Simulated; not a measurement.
# TiSi: geometry relaxation (part 2 of 2)

TiSi (2 atoms in the cell); DFT PBE, scalar-relativistic, plane waves, PAW, no spin polarisation; cutoff 420 eV, 20×20×14 k-mesh, Gaussian smearing of 0.1 eV. The structure comes from a database or a generator, so it may or may not be a known phase.

Geometry of the input (Å; fractional positions):
```
1.8162  -2.1176  0.0000
1.8162  2.1176  0.0000
0.0000  0.0000  3.8039
Ti 0.5000  0.5000  0.0000
Si 0.0000  0.0000  0.5000
```

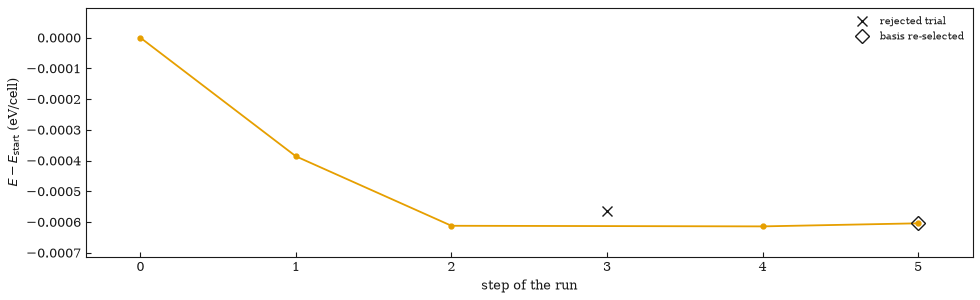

Fig. 1: Progress of the relaxation, step by step (the first geometry is step 0 here and step 1 in the log).

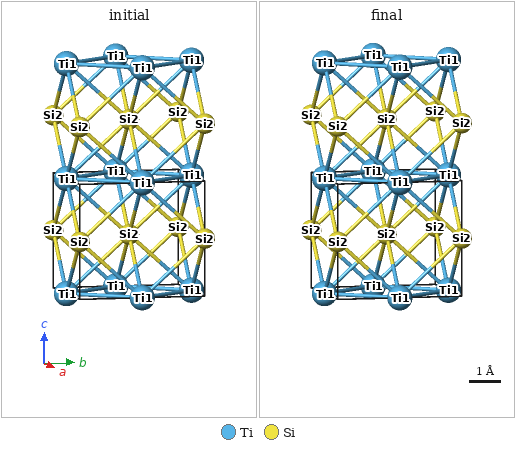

Fig. 2: Before (left) and after (right) the relaxation, at one scale (ball-and-stick view of the cell 2 times as large as that of the calculation, set on its symmetry axes, repeated 1 × 1 × 2, seen slightly off an axis). The energy falls by 0.6 meV per cell of the calculation in 4 geometry steps. All forces vanish by symmetry, so only the cell relaxes. Pressure: 0.02 GPa at the start and 0.00 GPa at the end. The line search rejected the trial step at point 3 (counted from 0) and went back. The atoms keep their places relative to the cell (all moves are under 0.005 Å). The volume changes by −0.2 %, with a 3.632 → 3.646 Å (+0.4 %), b 4.235 → 4.199 Å (−0.9 %), c 3.804 → 3.816 Å (+0.3 %). Distances before and after: Ti1–Si2 2.846 → 2.837 Å, Ti1–Ti1 2.790 → 2.780 Å. The space group stays Cmmm (No. 65). A last SCF at the same geometry on a re-selected plane-wave basis shifts the energy by +0.0 meV per cell of the calculation. (Atoms are counted from 1 in the order of the input.)

```
basis re-selected at this cell: Δ(F+E_penalty+E_count) = +9.927e-6 eV, ΔP = +0.000 GPa vs the last step (what re-selecting the basis moved, of the pressure what is left beyond the Pulay correction that the steps carried, after the strain that the cell walked since its last selection, with what the two solves' SCF thresholds leave and, on support functions, any second-order correction that the steps lacked; it is no measure of the basis error at this ecutwfc). This SCF's stress stands 1.54e-3 GPa from its target on what of the cell is left free (relax.cell.stress_tol is 5.00e-2 GPa) and its largest allowed force component is 0.00e0 eV/Å (relax.f_tol is 1.00e-2 eV/Å): within both
SCF converged after 6 iterations
Free energy (F): -3136.543255 eV
Harris-Foulkes:  -3136.543255 eV  (|F-HF|=0.00e0)
Internal energy: -3136.537416 eV  (E = F + TS)
E sigma→0 (E₀):  -3136.540335 eV
Entropy (-TS):   -0.005839 eV (-2.920 meV/atom)
Fermi energy:    13.425553 eV
--- Per-component energies (eV) ---
  E_band       = -127.927063
  E_kinetic    = 316.796298
  E_local      = -958.968564  (includes V_loc(G=0)·N_el)
  E_nonlocal   = 33.855572
  E_hartree    = 413.023425
  E_xc         = -154.730604
  E_vxc        = -171.531102  (∫ρ·V_xc dr)
  E_paw        = -1560.779571  (= ΣΔE_a)
  E_vpaw       = -174.126262  (= ΣTr[D̂ρ^β])
  E_aug_tail   = 0.000142  (compensation charges beyond the density's cutoff)
  E_ewald      = -1225.734115
  E_smearing   = -0.005839  (= −TS)
  E_closure    = -0.000000  (closes the sum)
  Σ components = -3136.543255   (vs F -3136.543255, Δ=0.00e0)
--- Forces (eV/Å), atoms counted from 1 ---
  atom   1  Ti     0.00000000     0.00000000     0.00000000
  atom   2  Si     0.00000000     0.00000000     0.00000000
  max |Σ_I F_I| component: 0.00e0 eV/Å
--- Stress (GPa, compression-positive) ---
        0.001450       0.000000       0.000000
        0.000000      -0.001543       0.000000
        0.000000       0.000000       0.000030
  P = ⅓ Tr σ = -0.0000 GPa (-0.000 kbar)
--- Band table (eV; the first three rows and the last of 888) ---
  k-point 0: bands = ["-43.2642", "-19.6817", "-19.2586", "-19.1572", "1.6506", "10.9883", "11.6600", "12.2439", "15.1125", "15.7402", "16.3986", "18.6333"]
  k-point 1: bands = ["-43.2641", "-19.6837", "-19.2585", "-19.1571", "1.6988", "10.4958", "12.0689", "12.2573", "15.0381", "15.6982", "16.4021", "18.7760"]
  k-point 2: bands = ["-43.2639", "-19.6895", "-19.2583", "-19.1569", "1.8398", "9.7293", "12.2955", "12.6025", "14.8515", "15.5879", "16.4118", "19.1649"]
  k-point 887: bands = ["-43.1236", "-19.7166", "-19.6484", "-19.5703", "8.6029", "9.5943", "9.9755", "10.3379", "15.5565", "15.9819", "16.0955", "17.4703"]
--- Relaxed structure (5 steps of the walk, 4 accepted, 1 SCFs on fresh bases) ---
  F+E_penalty+E_count = -3136.54325502 eV   max|allowed force component| = 0.000e0 eV/Å   (the final SCF, on the basis selected at the relaxed cell)
  cell:  # Å, volume = 29.2062 Å³
    - [1.8229879941862666, -2.0994611396995597, 0.0]
    - [1.8229879941862666, 2.0994611396995597, 0.0]
    - [0.0, 0.0, 3.8155210930201076]
  atoms:
    - { symbol: Ti, position: [0.5, 0.5, 0.0] }
    - { symbol: Si, position: [-6.472352251330521e-39, -6.472352251330521e-39, 0.5] }
```

Trajectory as extended XYZ (Å, eV, eV/Å), 6 frames, from step=1 to step=6
```
2
Lattice="1.8162 -2.1176 0.0000 1.8162 2.1176 0.0000 0.0000 0.0000 3.8039" Properties=species:S:1:pos:R:3:forces:R:3 step=1 energy=-3136.54265 pressure_GPa=0.02
Ti    1.8162    0.0000    0.0000    0.0000   0.0000   0.0000
Si    0.0000    0.0000    1.9020    0.0000   0.0000   0.0000
2
Lattice="1.8184 -2.1104 0.0000 1.8184 2.1104 0.0000 0.0000 0.0000 3.8094" Properties=species:S:1:pos:R:3:forces:R:3 step=2 energy=-3136.54304 pressure_GPa=0.01
Ti    1.8184    0.0000    0.0000    0.0000   0.0000   0.0000
Si    0.0000    0.0000    1.9047    0.0000   0.0000   0.0000
2
Lattice="1.8230 -2.0986 0.0000 1.8230 2.0986 0.0000 0.0000 0.0000 3.8147" Properties=species:S:1:pos:R:3:forces:R:3 step=3 energy=-3136.54326 pressure_GPa=0.09
Ti    1.8230    0.0000    0.0000    0.0000   0.0000   0.0000
Si    0.0000    0.0000    1.9073    0.0000   0.0000   0.0000
2
Lattice="1.8240 -2.1001 0.0000 1.8240 2.1001 0.0000 0.0000 0.0000 3.8187" Properties=species:S:1:pos:R:3:forces:R:3 step=4 energy=-3136.54322 pressure_GPa=-0.24 accepted=F
Ti    1.8240    0.0000    0.0000    0.0000   0.0000   0.0000
Si    0.0000    0.0000    1.9094    0.0000   0.0000   0.0000
2
Lattice="1.8230 -2.0995 0.0000 1.8230 2.0995 0.0000 0.0000 0.0000 3.8155" Properties=species:S:1:pos:R:3:forces:R:3 step=5 energy=-3136.54326 pressure_GPa=-0.00
Ti    1.8230    0.0000    0.0000    0.0000   0.0000   0.0000
Si    0.0000    0.0000    1.9078    0.0000   0.0000   0.0000
2
Lattice="1.8230 -2.0995 0.0000 1.8230 2.0995 0.0000 0.0000 0.0000 3.8155" Properties=species:S:1:pos:R:3:forces:R:3 step=6 energy=-3136.54326 pressure_GPa=-0.00
Ti    1.8230    0.0000    0.0000    0.0000   0.0000   0.0000
Si    0.0000    0.0000    1.9078    0.0000   0.0000   0.0000
```

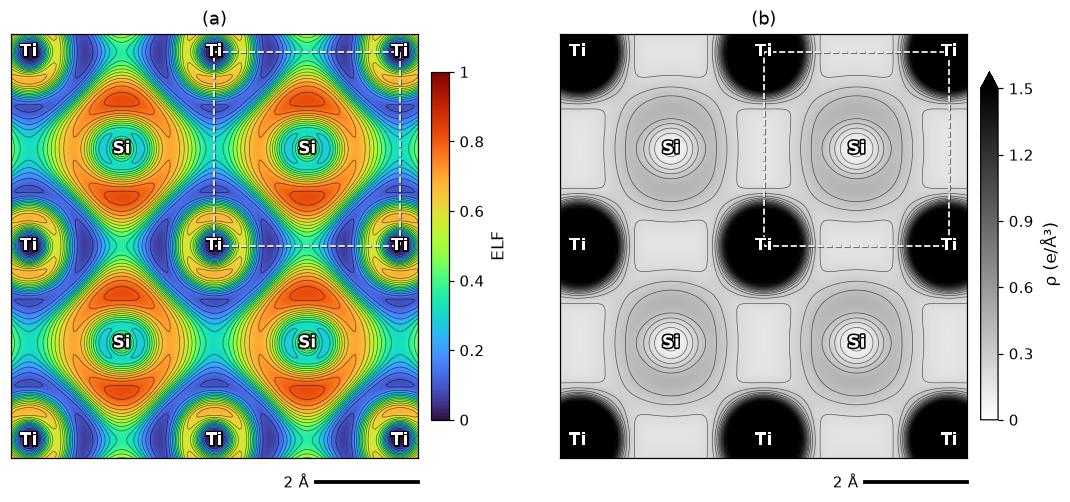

Fig. 3: (a) ELF; (b) valence pseudo-density on the (010) plane of the conventional cell. Ti–Si (2.64 Å): the density is about 0.29 e/Å³ at the midpoint; the ELF is about 0.40 at the midpoint. Away from the nuclei the density in this plane falls to 0.16 e/Å³ at its lowest. The strong features right at Ti lie inside the PAW spheres (semicore, d or f shells) and say nothing about bonding. The plotted fields are those of the smooth pseudo-waves, so they aren't physical inside the PAW spheres.

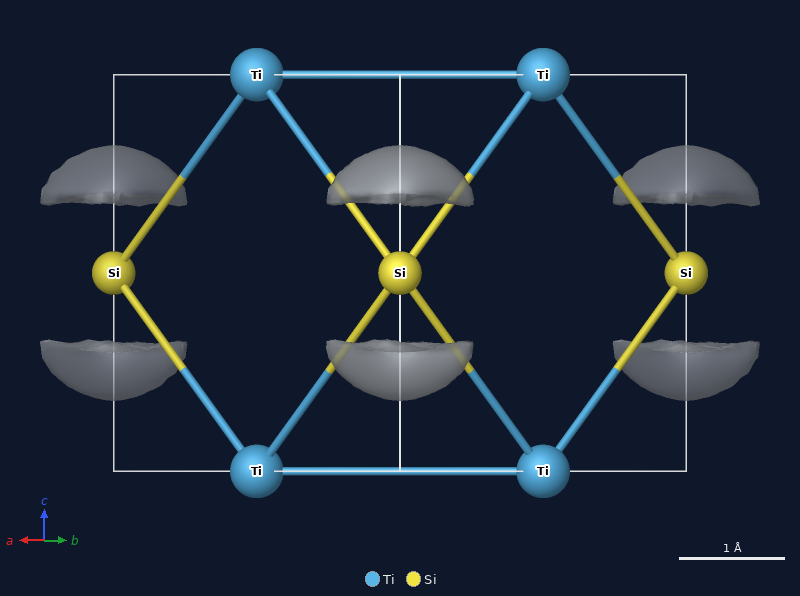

Fig. 4: Isosurface of the electron localisation function at 0.75 (grey), seen along [110]. Core shells and regions of very low density are left out. Sticks mark near contacts. The outline is the cell set on symmetry axes. Values along some short contacts: Ti–Si (2.64 Å): the ELF is about 0.40 at the midpoint. Ti–Ti (2.78 Å): the ELF is about 0.30 at the midpoint; no localised pair between them.

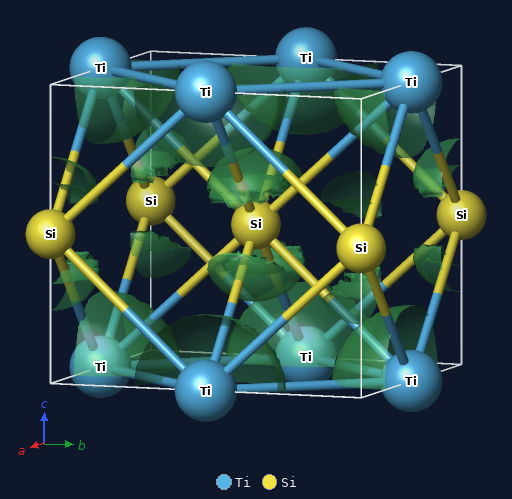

Fig. 5: Isosurface of the valence pseudo-density at 0.4 e/Å³ (green), seen slightly off an axis. Sticks mark near contacts. The outline is the cell set on symmetry axes. At this value the density breaks into separate islands; it holds about 60 % of the electrons treated as valence (semicore included). It is pinched off along the Ti–Si (2.64 Å), Ti–Ti (2.78 Å) and Ti–Si (2.84 Å) contacts. On the grid the lowest density along these lines, outside the cores, is 0.28 e/Å³ (Ti–Si, 2.64 Å), 0.24 e/Å³ (Ti–Ti, 2.78 Å) and 0.21 e/Å³ (Ti–Si, 2.84 Å).

Key numbers

| quantity | value |
| --- | --- |
| outcome | converged |
| space group (tolerance 0.01 Å) | Cmmm (65) |
| electrons treated | 16 |
| free energy | −3136.5433 eV |
| Fermi energy | 13.426 eV |
| gap on the k-point mesh | none (metallic) |
| pressure | 0.00 GPa |
| final volume | 29.21 Å³ |
| largest force (length of the vector) at the end | under 0.001 eV/Å |
| final cell | a = 2.780 Å, b = 2.780 Å, c = 3.816 Å, α = 90.00°, β = 90.00°, γ = 98.06° |
| wall time | 3.2 min |
| peak memory | 0.65 GiB |

Hardware used: one thread of AMD EPYC (Zen 3). The host was shared, and the program was a development build.
